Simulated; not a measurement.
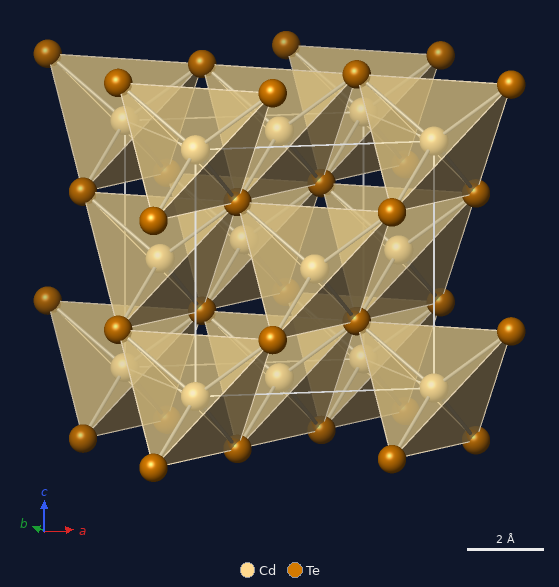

This is crystalline CdTe (set up in F-43m). A polyhedral model of the conventional cell (4 times the calculation's cell), seen slightly off an axis. Lengths and directions refer to the drawn axes.

These are results of an electronic-structure code, DFT r2SCAN, scalar-relativistic, plane waves, PAW, not measurements. Set-up: plane-wave cutoff 500 eV; k-point mesh 8 × 8 × 8; occupations gaussian; smearing width 0.02 eV; no spin polarisation.

Change: All lengths are scaled by −1.0 % (volume −3.0 %), the atoms keeping their fractional coordinates. No relaxation follows.

### What does the calculation give for the changed structure?

It costs 4.5 meV per atom. Pressure: 0.0 GPa before, 1.4 GPa after. All forces vanish by symmetry. Among the bonded contacts that change: Cd–Te 2.839 → 2.810 Å. The space group stays F-43m (No. 216).

Run times: of two timed runs behind this (r2SCAN single point; inputs of 2 atoms), the shorter needed 11 s of wall time and the longer 60 s, on one thread of Arm Neoverse V1. The hosts were shared, so the times are rough. The program was a development build.
